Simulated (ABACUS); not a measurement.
## AlN: 7 runs along one coordinate

System: AlN (P6₃mc, 4 atoms in the cell).
Method: Kohn-Sham DFT of a periodic cell, PBE, PseudoDojo NC SR 0.4.1 PBE standard, no spin polarisation (ABACUS 3.10.1).

The 7 runs differ only in the geometry, by an even scaling of the cell at fixed fractional positions. The structure derives from an entry of the Crystallography Open Database.

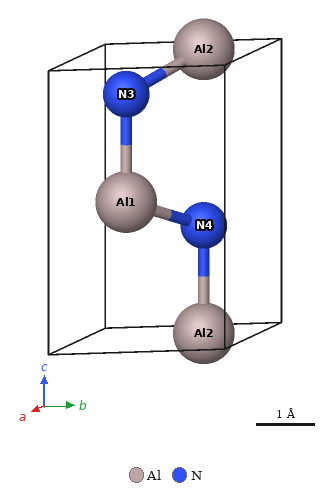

Figure 1. The structure of run 4 (ball-and-stick view of the cell of the calculation, seen slightly off an axis; atoms are numbered from 1 in the order of the input).

**Input of run 4**
```
INPUT_PARAMETERS
suffix              AlN
calculation         scf
basis_type          pw
pseudo_dir          ./
symmetry            1
dft_functional      pbe
ecutwfc             84
pseudo_rcut         10
nspin               1
nbands              12
ks_solver           dav
smearing_method     fd
smearing_sigma      0.00367493
scf_thr             1e-08
scf_nmax            100
mixing_type         broyden
mixing_beta         0.7
cal_force           1
cal_stress          1
kpar                4
```

**File STRU of run 4**
```
ATOMIC_SPECIES
Al 26.9815 Al.upf
N 14.0070 N.upf

LATTICE_CONSTANT
1.8897261246

LATTICE_VECTORS
3.1130000000 0.0000000000 0.0000000000
-1.5565000000 2.6959370820 0.0000000000
0.0000000000 0.0000000000 4.9810000000

ATOMIC_POSITIONS
Direct

Al
0.0
2
0.6666666667 0.3333333333 0.5000000000 1 1 1
0.3333333333 0.6666666667 0.0000000000 1 1 1

N
0.0
2
0.6666666667 0.3333333333 0.8800000000 1 1 1
0.3333333333 0.6666666667 0.3800000000 1 1 1
```

**File KPT of run 4**
```
K_POINTS
0
Gamma
10 10 6 0 0 0
```

Command:
```bash
OMP_NUM_THREADS=1 mpirun -np 4 abacus > log
```

Run 2 differs from it as follows:
```diff
-3.1130000000 0.0000000000 0.0000000000
--1.5565000000 2.6959370820 0.0000000000
-0.0000000000 0.0000000000 4.9810000000
+3.0709272750 0.0000000000 0.0000000000
+-1.5354636375 2.6595010333 0.0000000000
+0.0000000000 0.0000000000 4.9136809369
```

**Results, with one run withheld**

| run | volume per atom (Å³) | free energy per atom, from the lowest run given (meV) | pressure (GPa) | gap on the mesh (eV) |
| --- | --- | --- | --- | --- |
| 1 | 9.824 | 41.76 | 17.77 | 4.77 |
| 2 | 10.033 | ? | ? | ? |
| 3 | 10.242 | 8.95 | 7.70 | 4.40 |
| 4 | 10.451 | 1.77 | 3.35 | 4.22 |
| 5 | 10.660 | 0.00 | −0.59 | 4.05 |
| 6 | 10.869 | 3.13 | −4.17 | 3.88 |
| 7 | 11.078 | 10.70 | −7.41 | 3.72 |

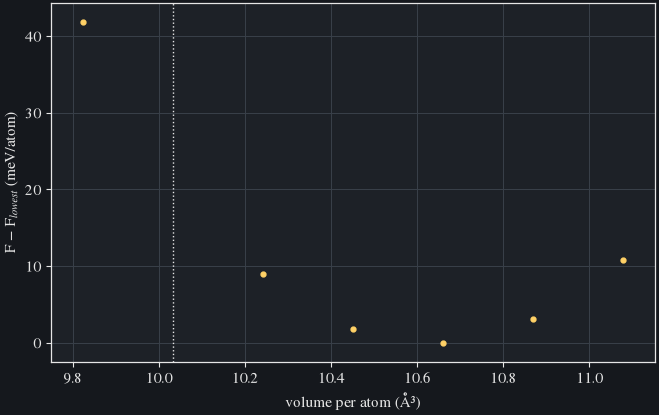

Figure 2. Free energy per atom of the runs given; the dotted line marks run 2.

Estimate the energy of run 2 from the others.

A cubic polynomial in V^(−2/3) (the Birch–Murnaghan form), fitted to the 6 runs given, misses them by under 0.01 meV per atom. With x = V^(−2/3) − 0.20846 Å⁻², it reads F = 0.79552 + 1073.2 x + 3.3747e+05 x² − 63039 x³ (meV per atom). At run 2 it gives 22.07 meV per atom, and the run itself gives 22.07. The slope of the fit gives a pressure −dF/dV of 12.49 GPa there, and the run prints 12.48 GPa. The fit has its minimum at 10.628 Å³ per atom, where V d²F/dV² gives 194 GPa. Cell shape and fractional positions are held, so this is the stiffness under even scaling; the relaxed bulk modulus wasn't computed. The gap on the mesh goes, without turning, from 4.77 eV in run 1 to 3.72 eV in run 7; run 2 has 4.58 eV. These are gaps of this functional on this mesh, which can miss the band edges; they aren't the measured gap.

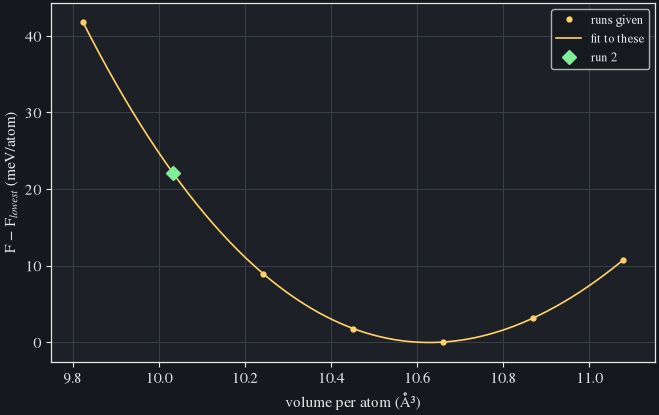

Figure 3. The fit and the withheld run.

**Some lines of the output (run 2)**
```
[...]
 E_Fermi        0.6544472818         8.9042120730
 E_Fermi        0.6619956708         9.0069131745
 E_Fermi        0.6617401538         9.0034366867
 E_Fermi        0.6621445675         9.0089390183
 E_Fermi        0.6619487479         9.0062747560
 E_Fermi        0.6618907318         9.0054854063
 E_Fermi        0.6619125123         9.0057817445
 E_Fermi        0.6603528207         8.9845610525
 E_KS(sigma->0) -51.1711898171       -696.2197549522
 E_Fermi        0.6603507292         8.9845325961
 final etot is -696.21975495 eV
 EFERMI = 8.9845325961 eV
 TOTAL-PRESSURE: 124.823784 KBAR
 !FINAL_ETOT_IS -696.2197549522099962 eV
```

Cost: 7 timed runs behind this (PBE equation of state; inputs of 4 atoms) needed 8.8 to 10 s of wall time each (median 9.6 s), on 4 MPI ranks of Intel Xeon 6975P-C (Granite Rapids). The hosts were shared with other jobs, which can slow a run.
